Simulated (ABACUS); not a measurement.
# MnO (Fm-3m) in ABACUS: settings compared

Aim: see how the results for MnO move with the level of theory and the settings. Levels: LDA, PBEsol, PBE, PBE0-type (share 0.1). Tasks: single point.

Everything below comes from runs of ABACUS 3.10.1. Logs are shortened: lines on timing, memory, paths and dates and some standing lists are left out, and cuts for length are marked.

### Step 1. Starting point

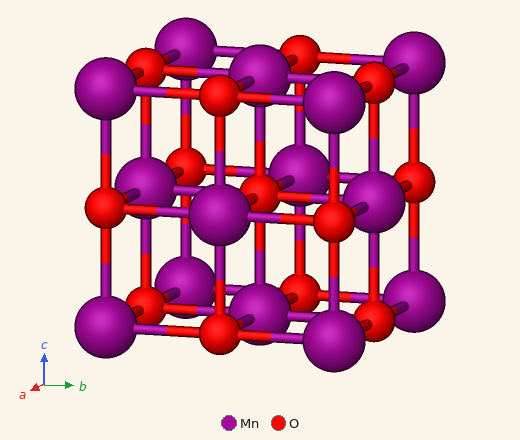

The structure, seen slightly off an axis (manganese purple, oxygen red).

The cell is a database's computed one.

### Step 2. Single point, LDA, collinear spin, ferromagnetic start

run_abacus.py

```python
"""ABACUS run from a structure file: ASE reads it, the script writes STRU, KPT and INPUT."""
import re
import subprocess
import spglib
from ase import Atoms
from ase.io import read
from ase.units import Bohr

atoms = read("MnO.cif")
cell, frac, numbers = spglib.standardize_cell((atoms.cell[:], atoms.get_scaled_positions(), atoms.numbers), to_primitive=True, symprec=1e-4)
atoms = Atoms(numbers=numbers, cell=cell, scaled_positions=frac, pbc=True)  # the primitive cell
atoms = atoms[(-atoms.numbers).argsort(kind="stable")]  # ABACUS lists atoms element by element
pseudo = {'Mn': 'Mn_ONCV_PBE-1.2.upf', 'O': 'O_ONCV_PBE-1.2.upf'}
orbital = {'Mn': 'Mn_confined-atom_7au_3s2p2d1f.orb', 'O': 'O_confined-atom_6au_2s2p1d.orb'}
magmoms = [4.0, 0.0]
kmesh = [7, 7, 7]
params = {
    'suffix': 'MnO',
    'calculation': 'scf',
    'basis_type': 'lcao',
    'pseudo_dir': './',
    'orbital_dir': './',
    'symmetry': 1,
    'dft_functional': 'pz',
    'ecutwfc': 100,
    'pseudo_rcut': 7,
    'nspin': 2,
    'nbands': 23,
    'ks_solver': 'genelpa',
    'smearing_method': 'fd',
    'smearing_sigma': 0.00367493,
    'scf_thr': 1e-07,
    'scf_nmax': 100,
    'mixing_type': 'broyden',
    'mixing_beta': 0.4,
    'cal_force': 1,
    'cal_stress': 1,
    'out_mul': 1,
    'out_chg': 1,
    'out_pot': 2,
    'out_elf': 1,
}

symbols = atoms.get_chemical_symbols()
elements = list(dict.fromkeys(symbols))
lines = ["ATOMIC_SPECIES"] + [f"{e} {atoms.get_masses()[symbols.index(e)]:.4f} {pseudo[e]}" for e in elements]
if orbital:
    lines += ["", "NUMERICAL_ORBITAL"] + [orbital[e] for e in elements]
lines += ["", "LATTICE_CONSTANT", f"{1 / Bohr:.10f}", "", "LATTICE_VECTORS"]
lines += [" ".join(f"{x:.10f}" for x in v) for v in atoms.cell]
lines += ["", "ATOMIC_POSITIONS", "Direct"]
for e in elements:
    lines += ["", e, "0.0", str(symbols.count(e))]
    for i, p in enumerate(atoms.get_scaled_positions(wrap=False)):
        if symbols[i] == e:
            mag = "" if magmoms is None else " mag " + " ".join(str(x) for x in (magmoms[i] if isinstance(magmoms[i], list) else [magmoms[i]]))
            lines.append(" ".join(f"{x:.10f}" for x in p) + " 1 1 1" + mag)
open("STRU", "w").write("\n".join(lines) + "\n")
open("KPT", "w").write("K_POINTS\n0\nGamma\n%d %d %d 0 0 0\n" % tuple(kmesh))
open("INPUT", "w").write("INPUT_PARAMETERS\n" + "".join(f"{k:<20s}{v}\n" for k, v in params.items()))

done = subprocess.run(['mpirun', '-np', '4', 'abacus'])
if done.returncode:
    raise SystemExit(done.returncode)
log = open("OUT.MnO/running_scf.log").read()
print("final energy (eV):", re.findall(r"FINAL_ETOT_IS (\S+)", log))
```

MnO.cif

```cif
data_MnO
_cell_length_a 4.44781541
_cell_length_b 4.44781541
_cell_length_c 4.44781541
_cell_angle_alpha 90.00000000
_cell_angle_beta 90.00000000
_cell_angle_gamma 90.00000000
_space_group_name_H-M_alt 'Fm-3m'
_space_group_name_Hall '-F 4 2 3'
_space_group_IT_number 225
loop_
_space_group_symop_operation_xyz
'x,y,z'
'-x,-y,-z'
'-y,x,z'
'y,-x,-z'
'-x,-y,z'
'x,y,-z'
'y,-x,z'
'-y,x,-z'
'x,-y,-z'
'-x,y,z'
'-y,-x,-z'
'y,x,z'
'-x,y,-z'
'x,-y,z'
'y,x,-z'
'-y,-x,z'
'z,x,y'
'-z,-x,-y'
'z,-y,x'
'-z,y,-x'
'z,-x,-y'
'-z,x,y'
'z,y,-x'
'-z,-y,x'
'-z,x,-y'
'z,-x,y'
'-z,-y,-x'
'z,y,x'
'-z,-x,y'
'z,x,-y'
'-z,y,x'
'z,-y,-x'
'y,z,x'
'-y,-z,-x'
'x,z,-y'
'-x,-z,y'
'-y,z,-x'
'y,-z,x'
'-x,z,y'
'x,-z,-y'
'-y,-z,x'
'y,z,-x'
'-x,-z,-y'
'x,z,y'
'y,-z,-x'
'-y,z,x'
'x,-z,y'
'-x,z,-y'
'x,y+1/2,z+1/2'
'-x,-y+1/2,-z+1/2'
'-y,x+1/2,z+1/2'
'y,-x+1/2,-z+1/2'
[... 63 lines left out ...]
'-z+1/2,y,-x+1/2'
'z+1/2,-x,-y+1/2'
'-z+1/2,x,y+1/2'
'z+1/2,y,-x+1/2'
'-z+1/2,-y,x+1/2'
'-z+1/2,x,-y+1/2'
'z+1/2,-x,y+1/2'
'-z+1/2,-y,-x+1/2'
'z+1/2,y,x+1/2'
'-z+1/2,-x,y+1/2'
'z+1/2,x,-y+1/2'
'-z+1/2,y,x+1/2'
'z+1/2,-y,-x+1/2'
'y+1/2,z,x+1/2'
'-y+1/2,-z,-x+1/2'
'x+1/2,z,-y+1/2'
'-x+1/2,-z,y+1/2'
'-y+1/2,z,-x+1/2'
'y+1/2,-z,x+1/2'
'-x+1/2,z,y+1/2'
'x+1/2,-z,-y+1/2'
'-y+1/2,-z,x+1/2'
'y+1/2,z,-x+1/2'
'-x+1/2,-z,-y+1/2'
'x+1/2,z,y+1/2'
'y+1/2,-z,-x+1/2'
'-y+1/2,z,x+1/2'
'x+1/2,-z,y+1/2'
'-x+1/2,z,-y+1/2'
'x+1/2,y+1/2,z'
'-x+1/2,-y+1/2,-z'
'-y+1/2,x+1/2,z'
'y+1/2,-x+1/2,-z'
'-x+1/2,-y+1/2,z'
'x+1/2,y+1/2,-z'
'y+1/2,-x+1/2,z'
'-y+1/2,x+1/2,-z'
'x+1/2,-y+1/2,-z'
'-x+1/2,y+1/2,z'
'-y+1/2,-x+1/2,-z'
'y+1/2,x+1/2,z'
'-x+1/2,y+1/2,-z'
'x+1/2,-y+1/2,z'
'y+1/2,x+1/2,-z'
'-y+1/2,-x+1/2,z'
'z+1/2,x+1/2,y'
'-z+1/2,-x+1/2,-y'
'z+1/2,-y+1/2,x'
'-z+1/2,y+1/2,-x'
'z+1/2,-x+1/2,-y'
'-z+1/2,x+1/2,y'
'z+1/2,y+1/2,-x'
'-z+1/2,-y+1/2,x'
'-z+1/2,x+1/2,-y'
'z+1/2,-x+1/2,y'
'-z+1/2,-y+1/2,-x'
'z+1/2,y+1/2,x'
'-z+1/2,-x+1/2,y'
'z+1/2,x+1/2,-y'
'-z+1/2,y+1/2,x'
'z+1/2,-y+1/2,-x'
'y+1/2,z+1/2,x'
'-y+1/2,-z+1/2,-x'
'x+1/2,z+1/2,-y'
'-x+1/2,-z+1/2,y'
'-y+1/2,z+1/2,-x'
'y+1/2,-z+1/2,x'
'-x+1/2,z+1/2,y'
'x+1/2,-z+1/2,-y'
'-y+1/2,-z+1/2,x'
'y+1/2,z+1/2,-x'
'-x+1/2,-z+1/2,-y'
'x+1/2,z+1/2,y'
'y+1/2,-z+1/2,-x'
'-y+1/2,z+1/2,x'
'x+1/2,-z+1/2,y'
'-x+1/2,z+1/2,-y'
loop_
_atom_site_label
_atom_site_type_symbol
_atom_site_symmetry_multiplicity
_atom_site_Wyckoff_symbol
_atom_site_fract_x
_atom_site_fract_y
_atom_site_fract_z
_atom_site_occupancy
Mn1 Mn 4 a 0.0000000000 0.0000000000 0.0000000000 1
O1 O 4 b 0.5000000000 0.0000000000 0.0000000000 1
```

Potentials or basis: SG15 ONCV 1.2 PBE, DZP LCAO (the cutoffs set its grid).

The run is started by

```sh
> OMP_NUM_THREADS=1 python run_abacus.py > log
```

running log:

```text
ABACUS v3.10.1

               Atomic-orbital Based Ab-initio Computation at UStc

 ------------------------------------------------------------------------------------

 READING GENERAL INFORMATION
                           global_out_dir = OUT.MnO/
                           global_in_card = INPUT
                               pseudo_dir = ./
                              orbital_dir = ./
                                    DSIZE = 4
                                    GSIZE = 1

 READING UNITCELL INFORMATION
                                    ntype = 2
                  lattice constant (Bohr) = 1.88973
              lattice constant (Angstrom) = 1

 READING ATOM TYPE 1
                               atom label = Mn
                      L=0, number of zeta = 3
                      L=1, number of zeta = 2
                      L=2, number of zeta = 2
                      L=3, number of zeta = 1
             number of atom for this type = 1
               magnetization of element 1 = 4

 READING ATOM TYPE 2
                               atom label = O
                      L=0, number of zeta = 2
                      L=1, number of zeta = 2
                      L=2, number of zeta = 1
             number of atom for this type = 1
               magnetization of element 2 = 0

                        TOTAL ATOM NUMBER = 2
DIRECT COORDINATES
    atom                   x                   y                   z     mag                  vx                  vy                  vz
taud_Mn1            0.0000000000        0.0000000000        0.0000000000  4.0000        0.0000000000        0.0000000000        0.0000000000
taud_O1            0.5000000000        0.5000000000        0.5000000000  0.0000        0.0000000000        0.0000000000        0.0000000000

                          Volume (Bohr^3) = 148.449
                             Volume (A^3) = 21.9978

 Lattice vectors: (Cartesian coordinate: in unit of a_0)
                   +0            +2.22391            +2.22391
             +2.22391                  +0            +2.22391
             +2.22391            +2.22391                  +0
 Reciprocal vectors: (Cartesian coordinate: in unit of 2 pi/a_0)
            -0.224829           +0.224829           +0.224829
            +0.224829           -0.224829           +0.224829
            +0.224829           +0.224829           -0.224829
 The esolver type has been set to : ksdft_lcao

                PAO radial cut off (Bohr) = 7

 Read in pseudopotential file is Mn_ONCV_PBE-1.2.upf
                     pseudopotential type = NC
          exchange-correlation functional = PBE
                 nonlocal core correction = 0
                        valence electrons = 15
                                     lmax = 2
                           number of zeta = 0
                     number of projectors = 6
                           L of projector = 0
[... 172 lines left out ...]
        4            301           3383

 SET NONLOCAL PSEUDOPOTENTIAL PROJECTORS
 SET NONLOCAL PSEUDOPOTENTIAL PROJECTORS
 max number of nonlocal projetors among all species is 6

 -------------------------------------------
 SELF-CONSISTENT
 -------------------------------------------

 SETUP SEARCHING RADIUS FOR PROGRAM TO SEARCH ADJACENT ATOMS
                  longest orb rcut (Bohr) = 7
   longest nonlocal projector rcut (Bohr) = 2.52
                     search radius (Bohr) = 19
              searching radius is (Bohr)) = 19
         searching radius unit is (Bohr)) = 1.89
                         PeriodicBoundary = 1
                        Radius(unit:lat0) = 10.1
                                   glayer = [ 5, 5, 5 ]
                             glayer_minus = [ 4, 4, 4 ]

Find the coordinate range of the input atom(unit:lat0).
                                  min_tau = [ -17.8, -17.8, -17.8 ]
                                  max_tau = [ 20, 20, 20 ]
                                BoxNumber = [ 9, 9, 9 ]

 SETUP EXTENDED REAL SPACE GRID FOR GRID INTEGRATION
                          real space grid = [ 40, 40, 40 ]
                 big cell numbers in grid = [ 8, 8, 8 ]
             meshcell numbers in big cell = [ 5, 5, 5 ]
                        extended fft grid = [ 12, 12, 12 ]
                dimension of extened grid = [ 33, 33, 33 ]
                            UnitCellTotal = 125
              Atom number in sub-FFT-grid = 2
    Local orbitals number in sub-FFT-grid = 39
                                ParaV.nnr = 35548
                                 init_chg = atomic

 LCAO ALGORITHM --------------- ION=   1  ELEC=   1--------------------------------
          total magnetism (Bohr mag/cell) = 4.54747
       absolute magnetism (Bohr mag/cell) = 4.54747
                        nelec for spin up = 12.7737
                      nelec for spin down = 8.22626
[... 196 lines left out ...]
 Density error is 4.24140735092e-08
----------------------------------------------------------
     Energy           Rydberg                 eV
----------------------------------------------------------
 E_KohnSham     -230.5377885980      -3136.6275292525
 E_KS(sigma->0) -230.5376119839      -3136.6251262938
 E_Harris       -230.5377876576      -3136.6275164577
 E_band         -17.9733557029       -244.5400497405
 E_one_elec     -92.1445340917       -1253.6907032027
 E_Hartree      55.7903514871        759.0666736476
 E_xc           -28.4752729781       -387.4259646070
 E_Ewald        -165.7079797871      -2254.5727291729
 E_entropy(-TS) -0.0003532283        -0.0048059175
 E_descf        0.0000000000         0.0000000000
 E_exx          0.0000000000         0.0000000000
 E_Fermi        0.9980127028         13.5786594341
----------------------------------------------------------

 charge density convergence is achieved
 final etot is -3136.6275293 eV
 EFERMI = 13.578659434 eV
The vacuum level is 9.8154612646 eV

 STATE ENERGY(eV) AND OCCUPATIONS    NSPIN == 2
SPIN UP :
 1/20 kpoint (Cartesian) = 0.0000 0.0000 0.0000 (606 pws)
       1       -67.6639     0.00291545
       2       -36.5336     0.00291545
       3       -36.5336     0.00291545
       4       -36.5336     0.00291545
       5       -6.74974     0.00291545
       6        9.65427     0.00291545
[... 140 lines left out ...]
      22        40.1370        0.00000
      23        42.0160        0.00000

[... levels at 34 further k points ...]

-------------------------------------------------
 Total Magnetism (uB)
-------------------------------------------------
                        Mn1         4.4478602536
                         O1         0.1369387062
-------------------------------------------------

 correction force for each atom along direction 1 is 2.84299e-15
 correction force for each atom along direction 2 is -4.29691e-16
 correction force for each atom along direction 3 is 7.04764e-15
------------------------------------------------------------------------------------------
 TOTAL-FORCE (eV/Angstrom)
------------------------------------------------------------------------------------------
                       Mn1         0.0000000000         0.0000000000         0.0000000000
                        O1         0.0000000000         0.0000000000         0.0000000000
------------------------------------------------------------------------------------------

----------------------------------------------------------------
 TOTAL-STRESS (KBAR)
----------------------------------------------------------------
      -138.9351104459         0.0000000000        -0.0000000000
        -0.0000000000      -138.9351104459        -0.0000000000
         0.0000000000         0.0000000000      -138.9351104459
----------------------------------------------------------------
 TOTAL-PRESSURE: -138.935110 KBAR

 --------------------------------------------
 !FINAL_ETOT_IS -3136.6275292525419900 eV
 --------------------------------------------
```

It took 8.3 s on 4 MPI ranks of AMD EPYC 9R45 (Zen 5), shared host; peak memory 0.44 GiB.

Results:

| Property | Result |
| --- | --- |
| Free energy | -3136.6275 eV |
| Pressure | -13.9 GPa |
| Band gap on the k mesh | none (metal or under the smearing width) |
| Net moment | 4.58 μB per cell |
| Absolute moment | 4.58 μB per cell |
| Site moments | Mn +4.45; O +0.14 μB |
| Mulliken charges | Mn +0.34; O -0.34 e |

Levels at points of the mesh, in eV from the Fermi level:
Spin up:
| k point | band 10 | band 11 | band 12 | band 13 | band 14 | band 15 | band 16 | band 17 |
| --- | --- | --- | --- | --- | --- | --- | --- | --- |
| (0.00, 0.00, 0.00) | -3.12 | -3.12 | -2.61 | -2.61 | -0.57 | 15.21 | 16.22 | 16.22 |
Spin down:
| k point | band 4 | band 5 | band 6 | band 7 | band 8 | band 9 | band 10 | band 11 | band 12 | band 13 |
| --- | --- | --- | --- | --- | --- | --- | --- | --- | --- | --- |
| (0.00, 0.00, 0.00) | -45.81 | -19.85 | -3.48 | -3.48 | -3.48 | 0.44 | 0.45 | 0.45 | 0.45 | 1.13 |

The maps below are laid out on the conventional cell.

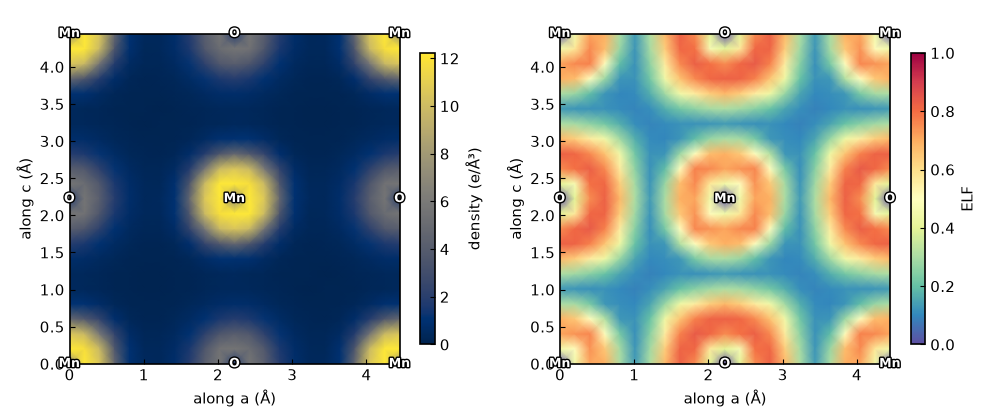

Density (left) and ELF (right) in the ac plane at y = 0.000 (fractional), which holds Mn and O. Only atoms in the plane are labelled. Both are smooth pseudo-fields of the valence electrons: close to the nuclei they are not physical.

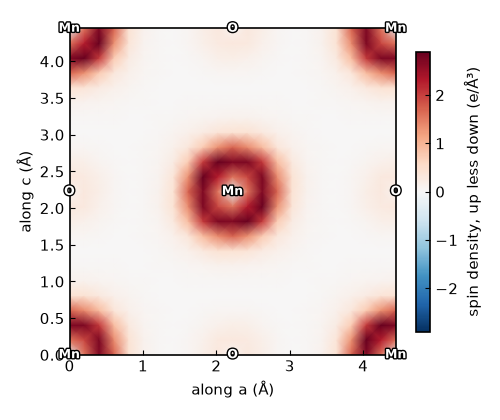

Spin density in the ac plane at y = 0.000 (fractional), which holds Mn and O.

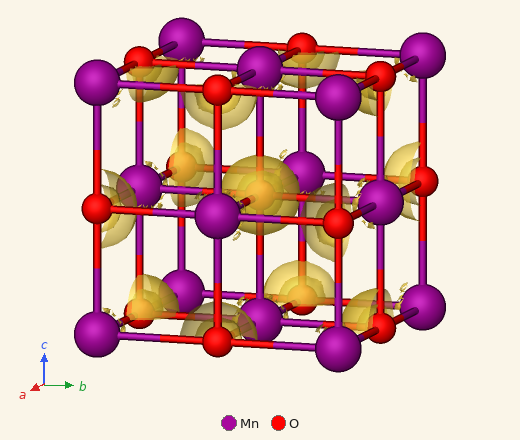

Surface of ELF = 0.78, just under the lower of the main maxima, in one cell; it is cut at the cell's faces.

Maxima of ELF: 0.84 in the shell around O, 0.6 Å from O.

Caveat: the atomic orbitals were generated for these runs and aren't a published set; Mulliken charges move with the basis; the potentials were made for another functional, which shifts forces and pressure; the basis of atomic orbitals isn't converged, which shifts pressures, moduli and gaps; a cell with one magnetic atom can't hold antiferromagnetic order, which such compounds often take; semilocal functionals often make such compounds metallic where correlation or magnetic order opens a gap, which also shifts bond lengths.

(Continued in part 2 of 2.)
